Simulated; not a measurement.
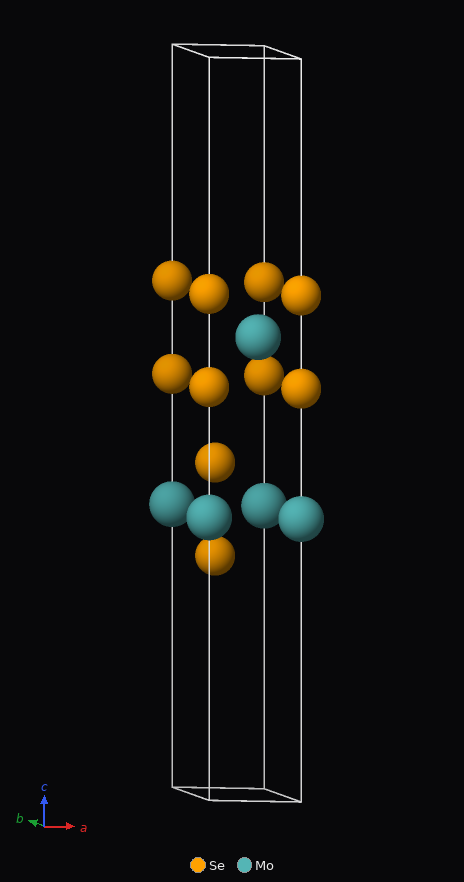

The figure gives a spheres-only picture of the atoms, viewed from the side at a slight tilt. The wireframe shows the simulation cell.

MoSe2, a = 3.28 Å, b = 3.28 Å, c = 26.67 Å, α = 90.00°, β = 90.00°, γ = 120.00°.

Computational set-up: unnamed code, DFT PBE+D3(BJ), scalar-relativistic, plane waves, PAW, plane-wave cutoff 420 eV, 9×9×1 k-mesh, Gaussian smearing of 0.05 eV, no spin polarisation.

**Does it come out as a metal, or with a gap?**

A semiconductor at this level, with a gap of 1.19 eV on the k-mesh (the true edges may lie between mesh points, so the gap can be somewhat smaller).

Origin of the cell: a structure based on an entry of the Crystallography Open Database, from which, or from its relaxed cell, a slab was cut. The atoms were relaxed in a fixed cell with DFT PBE+D3(BJ), scalar-relativistic, plane waves, PAW, but for three held in place.

Cost: a run of the PBE+D3(BJ) relaxation behind this (6 atoms in its input) took 16 s on 2 threads of Intel Xeon 6975P-C (Granite Rapids), with a peak memory of 0.61 GiB. The host was shared, so the time is rough. The program was a development build.
